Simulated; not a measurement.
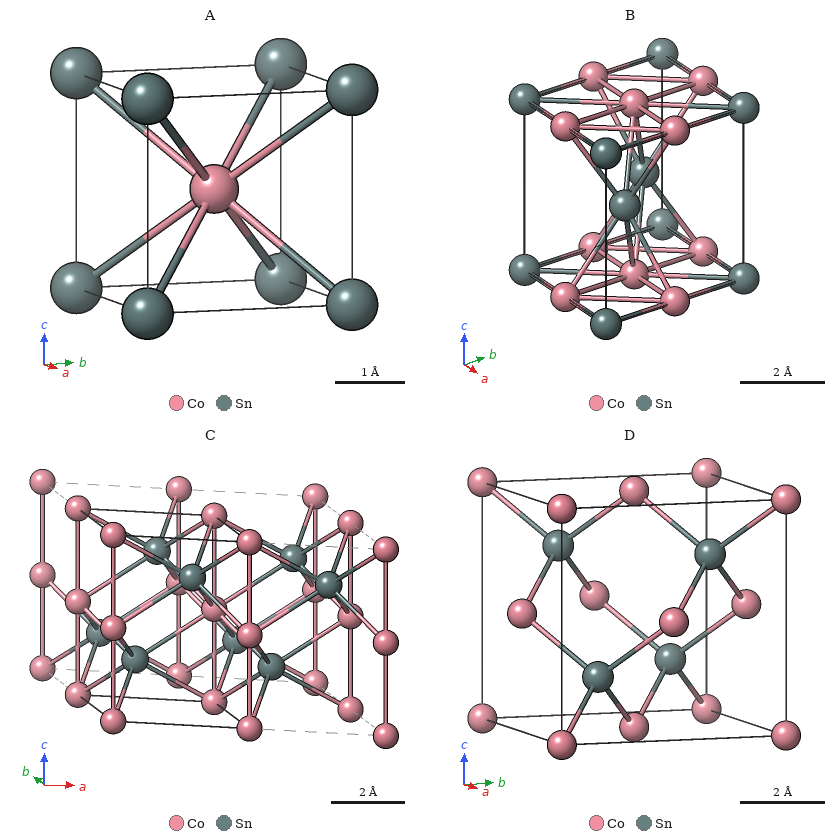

Four structures of CoSn, each relaxed to rest (conventional cells in solid outline, small ones repeated, each panel with its own scale). Method: DFT PBE, scalar-relativistic, plane waves, PAW, without spin polarisation (spin-restricted runs, not always the ground states).

> What are the structures shown?

A: caesium chloride (CsCl, B2) type, Pm-3m; B: 6 atoms a cell on a primitive hexagonal lattice, P6/mmm; C: nickel arsenide (NiAs) type, P6_3/mmc; D: zinc blende (sphalerite type), F-43m.

> Which of these is lowest in energy, and how far above it do the others lie?

B, then C (+103 meV/atom), A (+283 meV/atom) and D (+845 meV/atom), energies at zero smearing.

> Collect the results in a table.

| panel | structure | E − E(lowest) (meV/atom) | volume (Å³/atom) | gap (eV) |
| --- | --- | --- | --- | --- |
| B | P6/mmm | 0 | 17.1 | metal |
| C | P6_3/mmc | 103 | 17.2 | metal |
| A | Pm-3m | 283 | 15.6 | metal |
| D | F-43m | 845 | 23.5 | metal |

Some of these may be structure types tried for this composition rather than known phases, and the most stable form need not be among them. Gaps are taken on the k-mesh, the band path or extra points of each run.

Wall-clock times: PBE cell relaxation (3 runs, 2 to 4 atoms), 14 to 58 s each; PBE single point (6 atoms), 2 min. They ran on one thread of various AMD EPYC and Intel Xeon processors (where recorded). Each time covers all that its run computed. Some hosts were shared, so the times are rough. The program was a development build.
